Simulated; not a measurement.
InP: several calculations on one system

**1. A change**

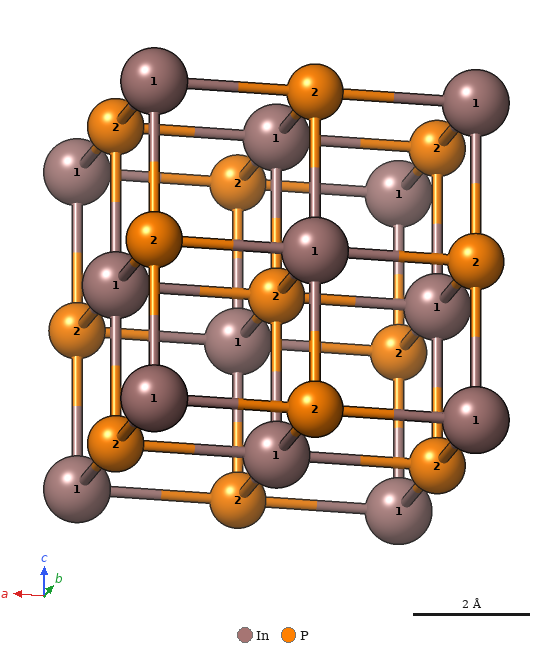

This is a symmetric starting cell of InP. Style: ball-and-stick. Shown: the conventional cell (4 times the calculation's cell), from a free direction. Lengths and directions refer to the drawn axes.

The calculation used an electronic-structure code, DFT PBE, scalar-relativistic, plane waves, PAW. (plane-wave cutoff 420 eV; k-point mesh 12 × 12 × 12; occupations gaussian; smearing width 0.1 eV; no spin polarisation)

Change: All lengths are scaled by +3.2 % (volume +9.9 %), the atoms keeping their fractional coordinates. No relaxation follows. The starting cell wasn't computed here and needn't be at equilibrium, so pressure and forces aren't due to the change alone.

Input
```yaml
crystal:
  lattice:
    - [0.0, 2.9461887, 2.9461887]
    - [2.9461887, 0.0, 2.9461887]
    - [2.9461887, 2.9461887, 0.0]
  atoms:
    - { symbol: In, position: [0.0, 0.0, 0.0] }
    - { symbol: P, position: [0.5, 0.5, 0.5] }
basis:
  ecutwfc: 420
kpoints:
  mp_grid: { grid: [12, 12, 12] }
hamiltonian:
  xc: pbe
scf:
  occupations: { method: gaussian, width: 0.1 }
output:
  forces: true
  stress: true
  eigenvalues: true
```

What does the calculation give for the changed structure?

The pressure is −8.6 GPa (not all of it need come from the change, since the unchanged cell can be under pressure at this level too). All forces vanish by symmetry. Near-neighbour distances before and after: In–P 2.855 → 2.946 Å. The space group stays Fm-3m (No. 225).

The changed structure in the same view:

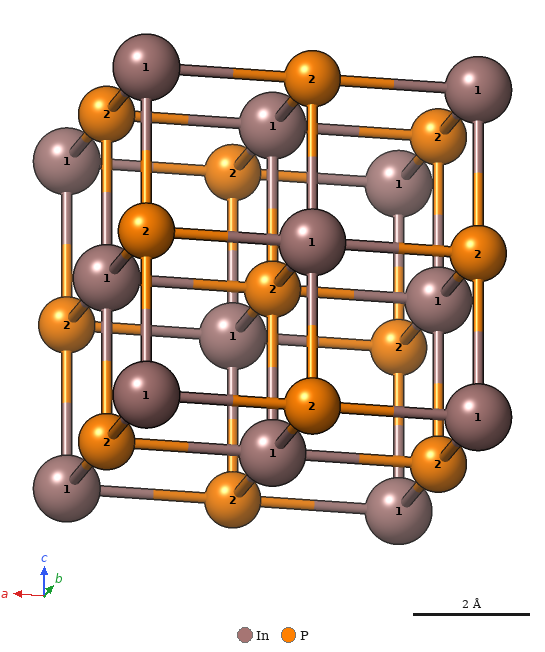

**2. A change**

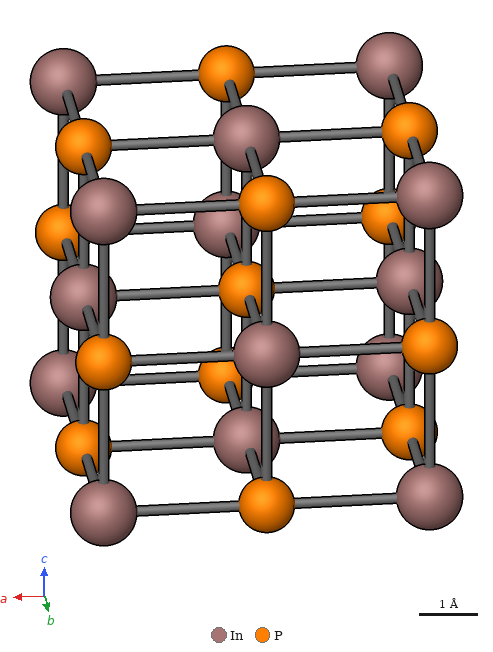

This is a symmetric starting cell of InP. A ball-and-stick model of the conventional cell (4 times the calculation's cell), seen from a free direction. Lengths and directions refer to the drawn axes.

Method: DFT PBE, scalar-relativistic, plane waves, PAW. Settings: plane-wave cutoff 420 eV; k-point mesh 12 × 12 × 12; occupations gaussian; smearing width 0.1 eV; no spin polarisation.

Change: All lengths are scaled by −1.8 % (volume −5.3 %), the atoms keeping their fractional coordinates. No relaxation follows. The starting cell wasn't computed here and needn't be at equilibrium, so pressure and forces aren't due to the change alone.

Question: What does the calculation give for the changed structure?

Answer: The pressure is −2.6 GPa (not all of it need come from the change, since the unchanged cell can be under pressure at this level too). All forces vanish by symmetry. Near-neighbour distances before and after: In–P 2.855 → 2.804 Å. The space group stays Fm-3m (No. 225).

Drawn alike, the variant:

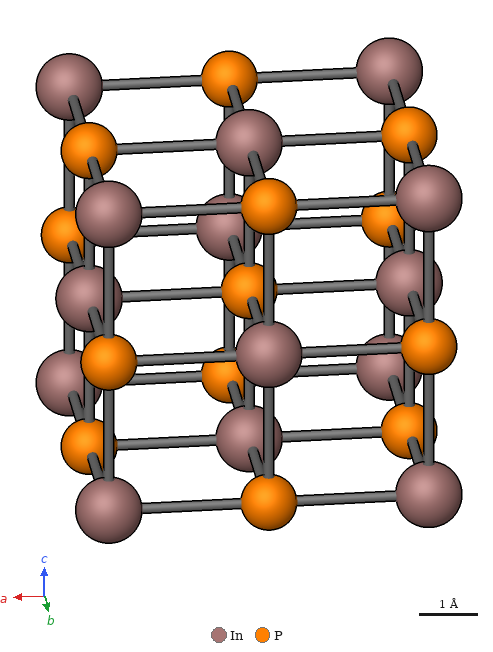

**3. Dynamics**

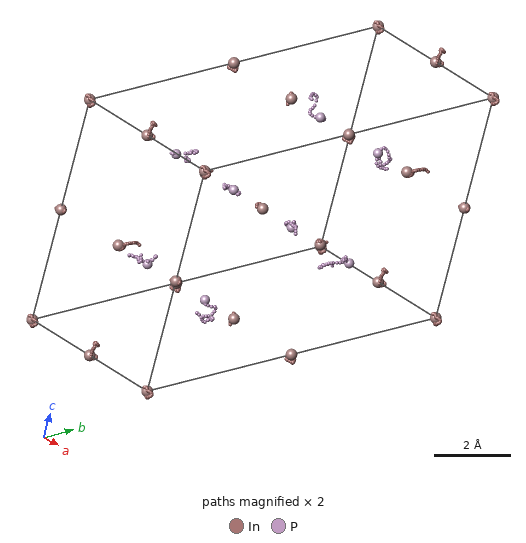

First-principles dynamics of a 16-atom cell of InP (set up in Fm-3m), 300 fs long. Dots mark each atom's position at evenly spaced times, in the colour of its element; spheres stand at the starting positions. The excursions are magnified 2 times. Seen slightly off an axis in the reduced simulation cell.

Computed with an electronic-structure code, DFT PBEsol, scalar-relativistic, plane waves, PAW. Set-up: plane-wave cutoff 420 eV; k-point mesh 2 × 2 × 2; Fermi-Dirac smearing 0.05 eV; Langevin thermostat (NVT); set temperature 200 K; time step 6 fs; friction 0.02 per fs.

Input
```yaml
crystal:
  lattice:
    - [0.0, 5.71, -5.71]
    - [-5.71, 0.0, -5.71]
    - [-5.71, 5.71, 0.0]
  atoms:
    - { symbol: In, position: [0.5, 0.5, 0.0] }
    - { symbol: In, position: [0.0, 0.5, 0.0] }
    - { symbol: In, position: [0.5, 0.0, 0.0] }
    - { symbol: In, position: [0.0, 0.0, 0.0] }
    - { symbol: In, position: [0.5, 0.5, 0.5] }
    - { symbol: In, position: [0.0, 0.5, 0.5] }
    - { symbol: In, position: [0.5, 0.0, 0.5] }
    - { symbol: In, position: [0.0, 0.0, 0.5] }
    - { symbol: P, position: [0.75, 0.75, 0.25] }
    - { symbol: P, position: [0.25, 0.75, 0.25] }
    - { symbol: P, position: [0.75, 0.25, 0.25] }
    - { symbol: P, position: [0.25, 0.25, 0.25] }
    - { symbol: P, position: [0.75, 0.75, 0.75] }
    - { symbol: P, position: [0.25, 0.75, 0.75] }
    - { symbol: P, position: [0.75, 0.25, 0.75] }
    - { symbol: P, position: [0.25, 0.25, 0.75] }
basis:
  ecutwfc: 420
kpoints:
  mp_grid: { grid: [2, 2, 2], shift: [0.5, 0.5, 0.5] }
hamiltonian:
  xc: pbesol
scf:
  occupations: { method: fermi_dirac, width: 0.05 }
  lower_state_search: "off"
  convergence: { dr2_threshold: 1.0e-07 }
output:
  forces: true
  stress: true
md:
  timestep: 6.0
  n_steps: 50
  ensemble: nvt_langevin
  temperature: 200.0
  initial_velocities: maxwell_boltzmann
  seed: 11619
  friction: 0.02
```

Run as
```bash
dft run input.yaml --threads 4 --pin off --max-ram 5120MiB --backend cpu --events-out ev --progress --plain --runs-dir out
```

Q: Describe the motion.

A: In the second half of the run the atoms are, in the root-mean-square, this far from where they began (common drift taken out): P 0.23 Å, In 0.12 Å. That is small against the typical shortest distance between atoms in the first frame, about 2.9 Å: the atoms vibrate about their sites and the arrangement holds. The mean temperature in the second half is 166 K (standard deviation 24 K). The potential energy in the second half lies on average 15.7 meV per atom above the first frame. The mean pressure there is −6.9 GPa. The time step of 6 fs is long for the fastest vibrations here (lightest element phosphorus).

Limits of the set-up: the k-point mesh is coarse for a cell with partly filled bands.

The run took 110 s on 4 threads of Intel(R) Xeon(R) Platinum 8488C (Sapphire Rapids) (shared host), peak memory 1 GiB.
